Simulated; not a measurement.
## Electronic structure of Sm in real space

```xyz
2
Lattice="3.6440 0.0000 0.0000 -1.8220 3.1558 0.0000 0.0000 0.0000 5.8760" Properties=species:S:1:pos:R:3 pbc="T T T"
Sm    1.8220    1.0519    4.4070
Sm    0.0000    2.1039    1.4690
```

Space group P6₃/mmc; computed pressure about 3 GPa in this cell; the SCF solution may not be the lowest one; no Hubbard U on the f states and no spin–orbit coupling; the program warned that an open shell was started evenly filled; spin-polarised.

Level of theory: Kohn-Sham DFT of a periodic cell, PBE, built-in PAW.

Core electrons are frozen (PAW), and the valence fields are smoothed inside the atomic spheres.

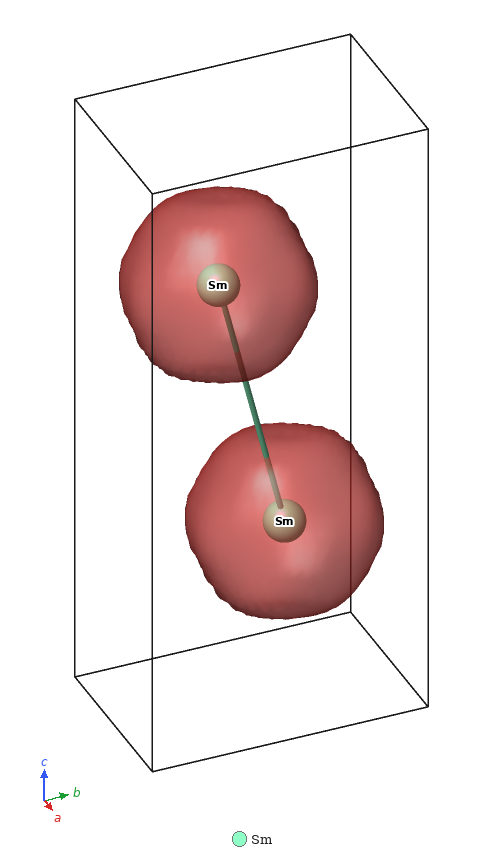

Figure 1. Isosurfaces of the spin density (up minus down) at +0.15 (red) and −0.15 e/Å³ (blue), seen slightly off an axis. Sticks mark near contacts.

> Describe the spin distribution.

The largest spin moments sit on Sm: +6.1 μB (×2) in one cell of 2 atoms: parallel moments (a ferromagnetic arrangement) in this solution. The cell of the calculation (2 atoms) carries 13.0 μB of net spin moment. Only one sign reaches the isovalue.

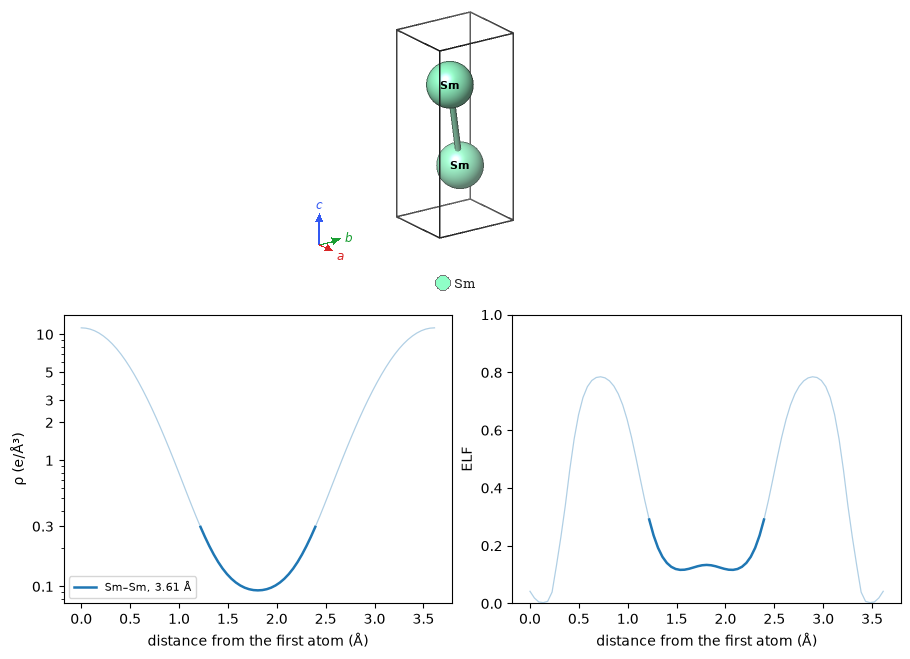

Figure 2. Valence pseudo-density and ELF along straight lines between neighbouring atoms. Thin, pale parts lie inside the atomic spheres. The structure is drawn too.

> What can be read from the curves?

Sm–Sm (3.61 Å): ρ is about 0.09 e/Å³ halfway; the ELF is about 0.15 at the midpoint; no shared electron pair shows on this line.

A run of the PBE single point behind this (2 atoms in its input) took 42 s of wall time on one thread of Intel Xeon at 2.3 GHz, with a peak memory of 0.4 GiB. Command: `dft run input.yaml --threads 1 --pin off --max-ram 3584MiB --backend cpu --events-out ev --progress --plain --runs-dir out`. The host was shared, so the time is rough. The program was a development build.
